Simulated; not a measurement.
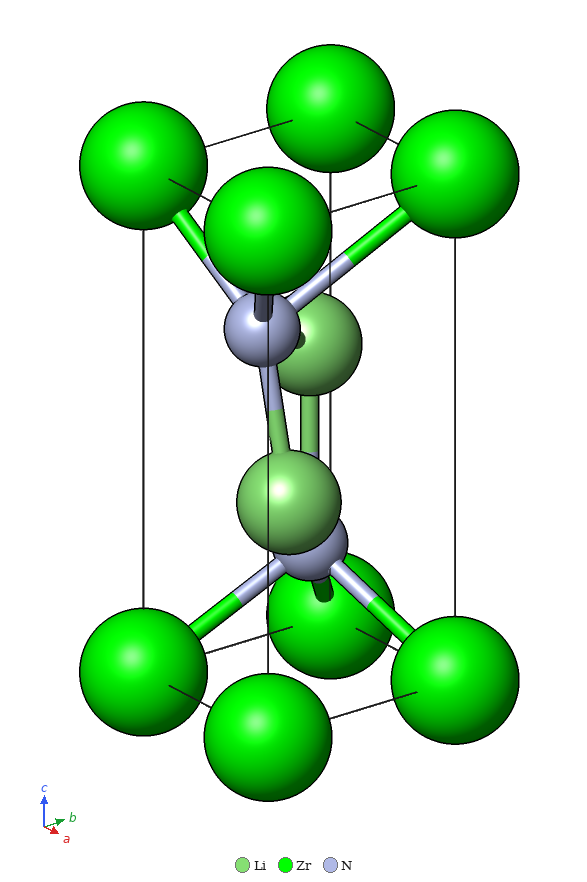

Ball-and-stick representation of a periodic structure, projected slightly off an axis. The unit cell is drawn as a box.

The lattice constants are a = 3.28 Å, b = 3.28 Å, c = 5.43 Å, α = 90.00°, β = 90.00°, γ = 120.00°.

Formula?

Li2ZrN2. The cell holds 2 Li, 1 Zr, 2 N, counting shared atoms by their share.

What is the topology of the bonding, in broad terms?

With all bonds counted the structure is a three-dimensional framework. Leaving out the bonds to Li, what remains is ZrN2 layers parallel to (001).

What pseudo-symmetry does the cell have?

It is a distorted form of a primitive hexagonal structure, space group P-3m1 (No. 164) within 0.60 Å: CaAl₂Si₂ type.

The starting point was a structure listed in the Materials Project. The cell was then strained or its atoms displaced on purpose. It was run through an electronic-structure code as a DFT input.

At this level of theory the cell isn't at rest (stretched, at -8 GPa and force components up to 3.6 eV/Å), so its distances can differ from those at equilibrium, the more so the softer the solid.

The LDA single point behind this (5 atoms in its input) took 12 s (wall time) on one thread (processor not recorded). The program was a development build.
